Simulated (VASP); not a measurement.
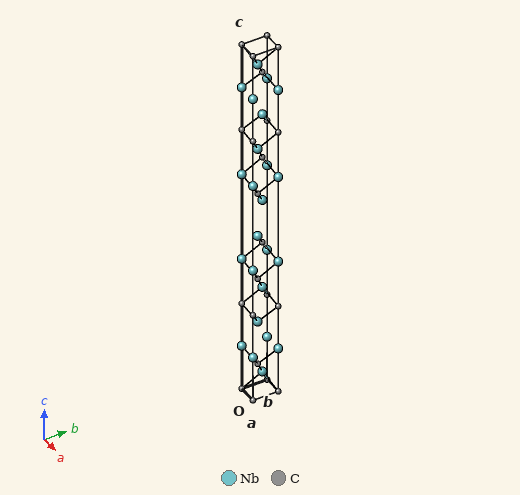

Crystal: Nb4C3, a cell listed in the Materials Project, as set up for an electronic-structure calculation. One unit cell is drawn above. Geometry calculated from the standardised cell; symmetry tolerance 0.002 Å.

```yaml
crystal:
  lattice:
    - [3.16184, 0.00000, 0.00000]
    - [-1.58092, 2.73823, 0.00000]
    - [0.00000, 0.00000, 30.81312]
  atoms:
    - { symbol: Nb, position: [0.00000, 0.00000, 0.87542] }
    - { symbol: Nb, position: [0.33333, 0.66667, 0.79124] }
    - { symbol: Nb, position: [0.66667, 0.33333, 0.95615] }
    - { symbol: Nb, position: [0.66667, 0.33333, 0.71051] }
    - { symbol: C, position: [0.00000, 0.00000, 0.75270] }
    - { symbol: C, position: [0.00000, 0.00000, 0.00000] }
    - { symbol: C, position: [0.33333, 0.66667, 0.91397] }
    - { symbol: Nb, position: [0.66667, 0.33333, 0.20876] }
    - { symbol: Nb, position: [0.00000, 0.00000, 0.12458] }
    - { symbol: Nb, position: [0.33333, 0.66667, 0.28949] }
    - { symbol: Nb, position: [0.33333, 0.66667, 0.04385] }
    - { symbol: C, position: [0.66667, 0.33333, 0.08603] }
    - { symbol: C, position: [0.66667, 0.33333, 0.33333] }
    - { symbol: C, position: [0.00000, 0.00000, 0.24730] }
    - { symbol: Nb, position: [0.33333, 0.66667, 0.54209] }
    - { symbol: Nb, position: [0.66667, 0.33333, 0.45791] }
    - { symbol: Nb, position: [0.00000, 0.00000, 0.62282] }
    - { symbol: Nb, position: [0.00000, 0.00000, 0.37718] }
    - { symbol: C, position: [0.33333, 0.66667, 0.41937] }
    - { symbol: C, position: [0.33333, 0.66667, 0.66667] }
    - { symbol: C, position: [0.66667, 0.33333, 0.58063] }
```

Q: What is its point group?

A: -3m (D3d), order 12, trigonal system: one threefold axis, three twofold axes, three mirror planes, an inversion centre.

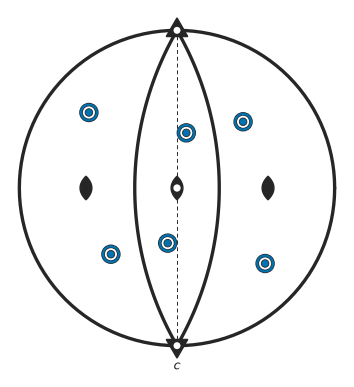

Stereographic projection: filled dots lie in the upper hemisphere, open rings in the lower; heavy lines are mirror planes (a heavy rim: a mirror in the plane of the page); lens, triangle, square and hexagon are 2-, 3-, 4- and 6-fold axes, a lens in an open square is −4, a triangle in an open hexagon −6; thin dashed diameters join the ends of axes that lie in the page; a small open circle marks inversion. The poles are one general form. The b axis points at the viewer.

Q: What does this class allow?

A: Class -3m is centrosymmetric, so neither piezoelectric nor pyroelectric; it is not chiral. Its Laue class is -3m.

Time and hardware: the PBE single point behind this (7 atoms in its input) took 65 min of wall time on one MPI rank of Intel Xeon Platinum 8488C (Sapphire Rapids). Launch command: `mpirun -np 1 vasp_std > vasp.out`. The host was shared, so the time is rough.
